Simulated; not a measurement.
Si₇Ge: several calculations on one system

Part 1: Scan

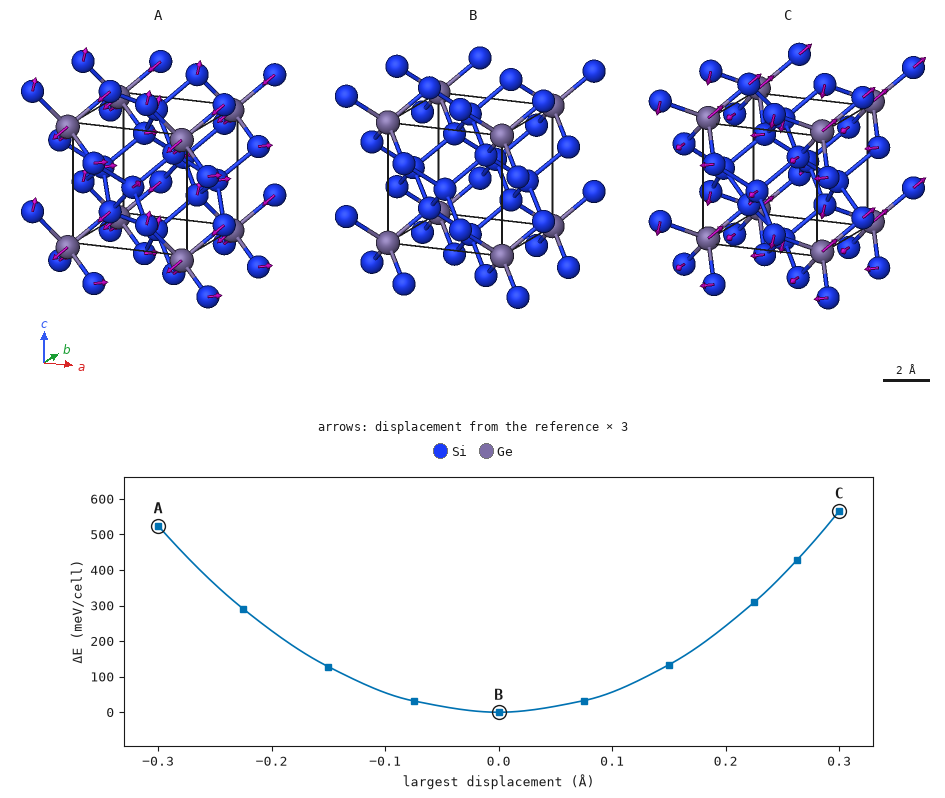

Energy scan for a crystal of Si7Ge (P-43m), in which a normal mode at the zone centre (one arbitrary combination within a set of 3 degenerate modes) is frozen in with the cell fixed, the amplitude being the largest displacement of an atom. The lettered frames are marked on the plot. Style: ball-and-stick. Shown: the cell of the calculation, slightly off an axis. Purple arrows: displacements from the reference.

The calculation used an electronic-structure code, DFT r2SCAN, scalar-relativistic, plane waves, PAW. Set-up: plane-wave cutoff 500 eV; k-point mesh 6 × 6 × 6; occupations gaussian; smearing width 0.05 eV; no spin polarisation. Energies (free energies at the smearing named) are counted from the relaxed crystal.

Read off the main features of the energy profile.

Answer. The harmonic wavenumber of the mode is 129 cm⁻¹, a stable vibration. The lowest computed point lies at the amplitude 0.00 Å (0 meV/cell). The end points stand at 525 meV/cell (−0.30 Å) and 566 meV/cell (0.30 Å). The well is nearly symmetric. At the highest point the shortest interatomic distance is 2.34 Å, against 2.36 Å in the reference.

The computed points:

```
largest displacement (Å)  ΔE (meV/cell)
                 −0.3000            525
                 −0.2250            291
                 −0.1500            128
                 −0.0750             32
                  0.0000              0
                  0.0750             33
                  0.1500            134
                  0.2250            309
                  0.2625            427
                  0.3000            566
```

Part 2: Energy map

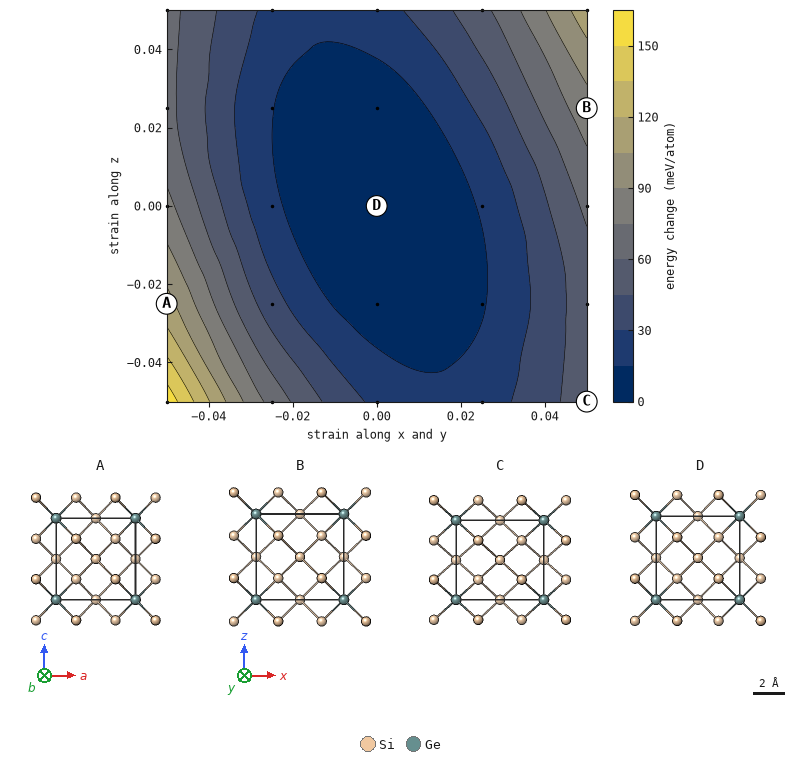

A scan of crystalline Si₇Ge (P-43m): the cell is strained equally along x and y and separately along z, with the atoms kept at their fractional coordinates. x, y and z are the Cartesian axes of the input. The map is interpolated between the computed points (dots). The lettered frames are marked on it. The picture is a ball-and-stick view of the cell of the calculation, seen along the b axis.

These are results of DFT r2SCAN, scalar-relativistic, plane waves, PAW, not measurements. (plane-wave cutoff 500 eV; k-point mesh 6 × 6 × 6; occupations gaussian; smearing width 0.05 eV; no spin polarisation). Energies (free energies at the smearing named) are counted from the relaxed crystal.

> Where is the lowest point of the map, and what else does it tell?

In pairs of (strain along x and y; strain along z): the lowest computed point lies at (0.000, 0.000) (0.0 meV/atom), the highest at (−0.050, −0.050) (159.6 meV/atom). The valley is tilted: raising the in-plane strain is made harder by raising the strain along z. Over the ranges scanned the energy rises more along the first axis, the in-plane strain. The pressure runs from −9.9 GPa at (0.050, 0.050) to 20.0 GPa at (−0.050, −0.050). The band gap on the mesh, 0.59 eV in the reference, closes at 2 of the 24 computed points. The frames lie at A (−0.050, −0.025): 111.0 meV/atom, B (0.050, 0.025): 83.7 meV/atom, C (0.050, −0.050): 53.0 meV/atom, D (0.000, 0.000): 0.0 meV/atom.

Part 3: Softest mode

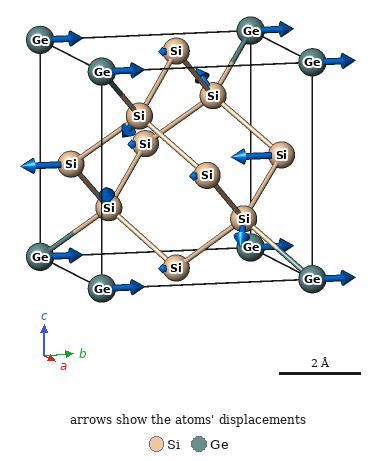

The lowest optical mode of solid Si$_{7}$Ge, space group P-43m (No. 215), at the zone centre. Displacements are drawn as blue arrows; their common scale and sign are arbitrary. Style: ball-and-stick. Shown: the cell of the calculation, slightly off an axis.

Method: DFT r2SCAN, scalar-relativistic, plane waves, PAW. (plane-wave cutoff 500 eV; k-point mesh 6 × 6 × 6; occupations gaussian; smearing width 0.05 eV; no spin polarisation)

Frequencies are those without the non-analytic (LO–TO) term.

> Is this crystal at a minimum with respect to the drawn distortion?

Yes: this softest mode has a real frequency, and so have all others here. That speaks for this wave vector alone: the rest of the zone isn't judged here. This is the T₂ mode (triply degenerate; one member of the set is drawn) at 129 cm⁻¹, the lowest optical level, infrared- and Raman-active by symmetry. It mainly bends the Si–Si, Ge–Si bonds; the kinetic energy is shared as Si 61 %, Ge 39 %.

Wall times, where recorded: r2SCAN single point (33 runs, 8 atoms), 8.2 to 23 s each; r2SCAN phonon run, 59 s. They ran on 2 threads of Arm Neoverse V2 or virtual AMD Turin (Zen 5). Launch command: `dft run input.yaml --threads 2 --pin off --max-ram 5120MiB --backend cpu --events-out ev --progress --plain --runs-dir out`. This isn't a like-for-like benchmark. The hosts were shared, and the program was a development build.
